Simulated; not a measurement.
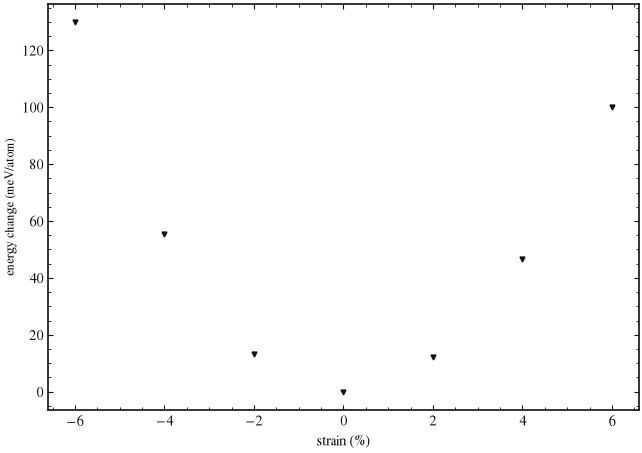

The plot gives the computed energy change against strain.

Calculation: energy, stress and cell of a relaxed crystal along a series of strains, atoms and what the cell freedom names relaxed within the symmetry; stress is positive in compression; plane waves with PAW datasets, Γ-centred k mesh; energies extrapolated to zero smearing. Level: r2SCAN, no spin polarisation.

For which of these solids was it computed?
A. GaN, P6_3mc (No. 186), 11.4 Å³/atom, strain kind biaxial ab
B. AlIn₂N₃, Cmc2_1 (No. 36), 13.6 Å³/atom, strain kind isotropic
C. HfO₂, P4_2/nmc (No. 137), 11.1 Å³/atom, strain kind uniaxial a

Answer. A, GaN: energy change from 0 meV/atom to 130 meV/atom. The others give: HfO₂, energy change from 0.00 meV/atom to 18.08 meV/atom; AlIn₂N₃, energy change from 0.00 meV/atom to 61.63 meV/atom.

Run times: 17 timed runs behind this (inputs of 4 to 12 atoms) needed 4.4 s to 4.5 min of wall time each (median 75 s), on 1 to 2 threads of various AMD EPYC and Intel Xeon processors. The hosts were shared, and the program was a development build.
